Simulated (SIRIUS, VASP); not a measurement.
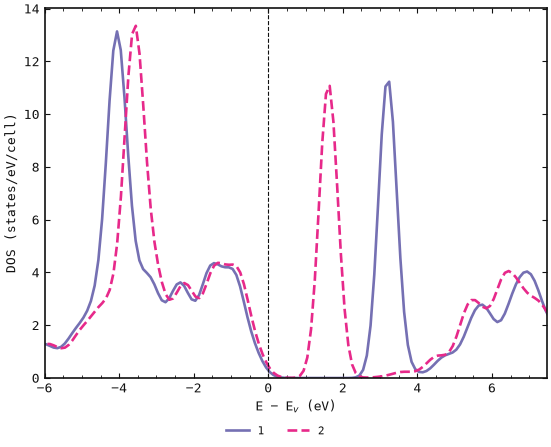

Total densities of states of cubic perovskite-type GdAlO₃, space group Pm-3m, 5 atoms in the cell (cubic a = 3.735 Å), by two methods on the same cell. The DOS curves are built from the levels of the k mesh with Gaussians 0.55 eV wide, which also blur the band edges; ripples of that width can come from the mesh. Each is counted from its own valence-band top.

> Which curve is which? The methods: SCAN (VASP), PBEsol (SIRIUS LAPW).

1 is SCAN (VASP); 2 is PBEsol (SIRIUS LAPW). SCAN (VASP) gives a gap of 2.91 eV and PBEsol (SIRIUS LAPW) gives a gap of 1.48 eV.

Settings. SCAN (VASP): VASP PAW PBE potentials, release 64 (Gd, Al, O), collinear spin, ferromagnetic start, no spin-orbit coupling, 7×7×7 k mesh, 520 eV cutoff, Fermi-Dirac smearing of 0.05 eV (VASP). PBEsol (SIRIUS LAPW): all-electron FP-LAPW, collinear spin, ferromagnetic start, no spin-orbit coupling, 7×7×7 k mesh, Fermi-Dirac smearing of 0.05 eV (SIRIUS 7.12.0).

Gaps are the smallest over all k points computed. The two runs differ in program as well. The run ends ferromagnetic, with 7.00 μB a cell. A cell with one magnetic atom can't hold antiferromagnetic order, which such compounds often take. Spin-orbit coupling is left out, which matters for Gd. Semilocal functionals put the empty 4f levels of Gd too low. LDA, GGA and most meta-GGA functionals understate gaps. The cell comes from a database of computed structures, and whether it is the stable form of this composition wasn't checked. An odd mesh through Γ misses points on the zone boundary, where band edges often lie. SCAN (VASP): the PAW data sets were made with another functional. The cell is at −7 GPa in SCAN.

Wall times: PBEsol single point in SIRIUS, 22 min on one thread of Arm Neoverse N1. Each time covers all that its run computed. The hosts were shared with other jobs, which can slow a run.
